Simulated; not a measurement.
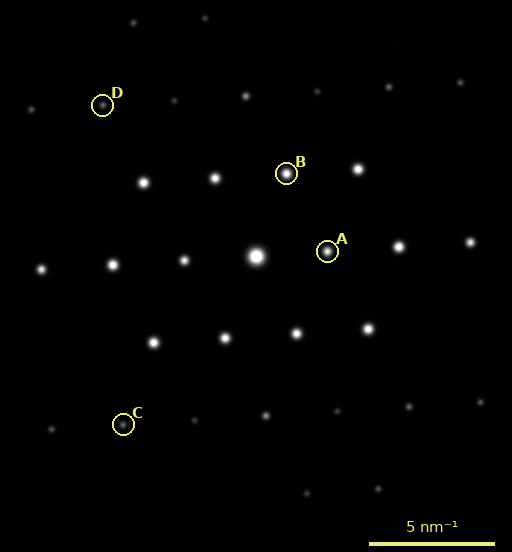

Kinematic zone-axis pattern, calculated for 100 keV electrons with B = 0.3 Å². The zone axis points towards the electron source and the pattern is seen from the source side.

Crystal: Ge, space group Ia-3 (No. 206), a = 6.97 Å. Structure: the end point of a relaxation with the program, DFT r2SCAN, scalar-relativistic, plane waves, PAW.

```
Ge
1.0
     6.96834    0.00000    0.00000
     0.00000    6.96834    0.00000
     0.00000    0.00000    6.96834
Ge
16
Direct
  0.14945 0.64945 0.85055
  0.85055 0.14945 0.64945
  0.64945 0.85055 0.14945
  0.35055 0.35055 0.35055
  0.85055 0.35055 0.14945
  0.14945 0.85055 0.35055
  0.35055 0.14945 0.85055
  0.14945 0.14945 0.14945
  0.64945 0.14945 0.35055
  0.35055 0.64945 0.14945
  0.14945 0.35055 0.64945
  0.85055 0.85055 0.85055
  0.35055 0.85055 0.64945
  0.64945 0.35055 0.85055
  0.85055 0.64945 0.35055
  0.64945 0.64945 0.64945
```

Spot A is indexed 0 0 -2 and spot B -1 2 -1.

Question: Index the other marked spots.

Answer: C = −A − 2B = 2 -4 4 (d = 1.161 Å). D = −3A + 2B = -2 4 4 (d = 1.161 Å).

Question: Find the zone axis.

Answer: The cross product of A and B is parallel to [210]; every spot obeys hu + kv + lw = 0.

Time and hardware: the r2SCAN cell relaxation behind this (8 atoms in its input) needed 95 s (wall time) on one thread (processor not recorded). The program was a development build.
